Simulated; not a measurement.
Input

```
crystal:
  lattice:
    - [3.0379095059, 0.0, 0.0]
    - [-1.5189547529, 2.6309068065, 0.0690613037]
    - [0.0, 0.3579581853, 13.6365022977]
  atoms:
    - { symbol: Ti, position: [0.3333333333, 0.6666666667, 0.0832777519] }
    - { symbol: Ti, position: [0.6666666667, 0.3333333333, 0.5832777519] }
    - { symbol: Ti, position: [0.6666666667, 0.3333333333, 0.9167222481] }
    - { symbol: Ti, position: [0.3333333333, 0.6666666667, 0.4167222481] }
    - { symbol: Al, position: [0.3333333333, 0.6666666667, 0.75] }
    - { symbol: Al, position: [0.6666666667, 0.3333333333, 0.25] }
    - { symbol: C, position: [0.0, 0.0, 0.0] }
    - { symbol: C, position: [0.0, 0.0, 0.5] }
basis:
  ecutwfc: 420
kpoints:
  mp_grid: { grid: [18, 18, 4] }
hamiltonian:
  xc: pbesol
scf:
  occupations: { method: gaussian, width: 0.15 }
output:
  forces: true
  stress: true
  eigenvalues: true
  write_density: true
  write_potential: true
  elf: true
  volumetric_format: npy
```

Run with:

```sh
dft run input.yaml --threads 2 --pin off --max-ram 5120MiB --backend cpu --events-out ev --progress --plain --runs-dir out
```

Below, planes, directions and counts refer to the conventional cell (a = 5.26 Å, b = 3.04 Å, c = 13.64 Å, α = 90.00°, β = 93.01°, γ = 90.00°).

Space group C2/m; a structure from a database of computed crystals, not necessarily the ambient phase; changed on purpose from its base cell (strain +0.0525 x Voigt [0, 0, 0, 1, 0, 0], atoms carried along); not relaxed (largest force 0.5 eV/Å); computed without spin polarisation.

These are results of DFT PBEsol, scalar-relativistic, plane waves, PAW, not measurements.

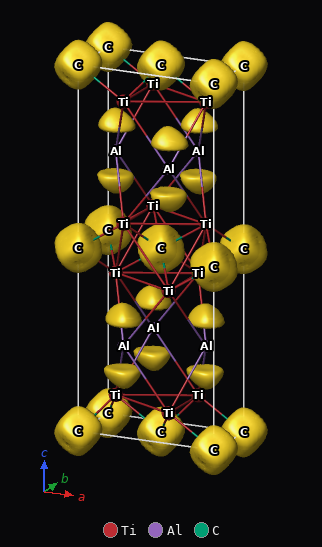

Ti2AlC. Isosurface of the electron localisation function at 0.75 (yellow), seen slightly off an axis. Only the valence region is drawn (cores and ρ < 0.01 e/Å³ removed). Sticks mark near contacts.

Core electrons are frozen (PAW), and the valence fields are smoothed inside the atomic spheres.

**What do the ELF domains correspond to?**

The surface consists of four regions wrapped around C (the valence shell of each) and eight pockets between the atoms, centred on no nucleus (multi-centre or interstitial), counted in one cell of 16 atoms. Regions shared between cells count once.

Values along the shortest contacts:
Ti–C (2.04 Å): the ELF peaks at about 0.80 in the valence shell of C, 0.7 Å from its nucleus, and is about 0.30 at the midpoint. Ti–Ti (2.80 Å): the ELF is about 0.20 at the midpoint (no shared electron pair shows on this line).

**Does the calculation give a band gap?**

It has no gap at the Fermi level in this calculation.

Run time: the PBEsol single point behind this (8 atoms in its input) took 19 s of wall time on 2 threads of AMD EPYC 9R45 (Zen 5), with a peak memory of 1.2 GiB. The host was shared, and the program was a development build.
